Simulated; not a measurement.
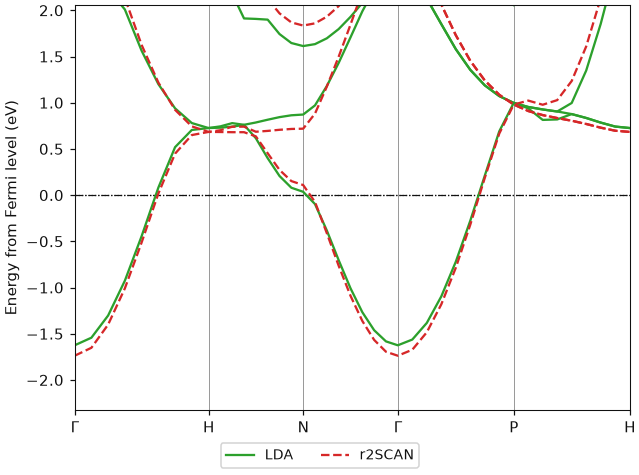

Band structures of bcc Cs, space group Im-3m (No. 229), 1 atom in the primitive cell (cubic a = 6.257 Å), by two methods on the same cell. Each is counted from its own Fermi level.

> How do the methods compare?

Both give a metal. Levels within 1 eV of the Fermi level in either run differ by 0.06 eV on average and by 0.24 eV at most (between P and H).

Settings. LDA: all-electron LAPW, no spin polarisation, no spin-orbit coupling, 6×6×6 k mesh, Fermi-Dirac smearing of 0.05 eV. r2SCAN: all-electron LAPW, no spin polarisation, no spin-orbit coupling, 6×6×6 k mesh, Fermi-Dirac smearing of 0.05 eV.

Spin-orbit coupling is left out, which matters for Cs.

Timing: of two timed runs behind this, the shorter took 1.8 s of wall time and the longer 2.8 s, on one thread of Arm Neoverse V1. The hosts were shared, so the times are rough. The program was a development build.
